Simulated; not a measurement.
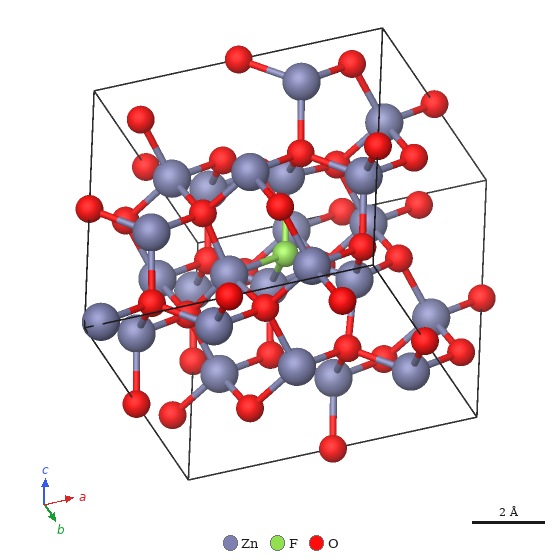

Shown here is a ball-and-stick view of the crystal, taken from a general direction. Thin lines show the supercell, with boundary atoms drawn in all their periodic places. The host is ZnO, in a cell of 48 sites, and the cell carries a charge of +1.

Spot the defect.

Fluorine on an oxygen site (a substitutional impurity). It is bonded to four Zn in a tetrahedral arrangement at about 2.2 Å.

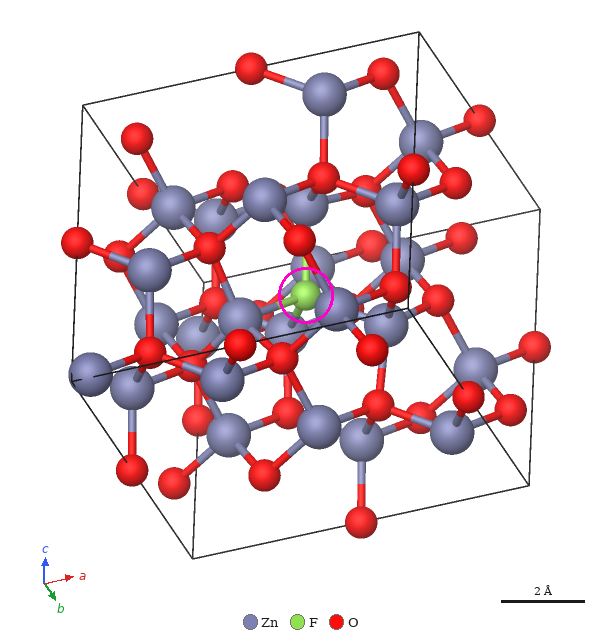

The same cell with a ring at the defect's site.

The atoms were relaxed in the host's cell with DFT PBE, scalar-relativistic, plane waves, PAW.

The PBE relaxation behind this (48 atoms in its input) needed 77 s (wall time) on 4 threads of Arm Neoverse V1, with a peak memory of 1.8 GiB. The machine was shared, and the program was a development build.
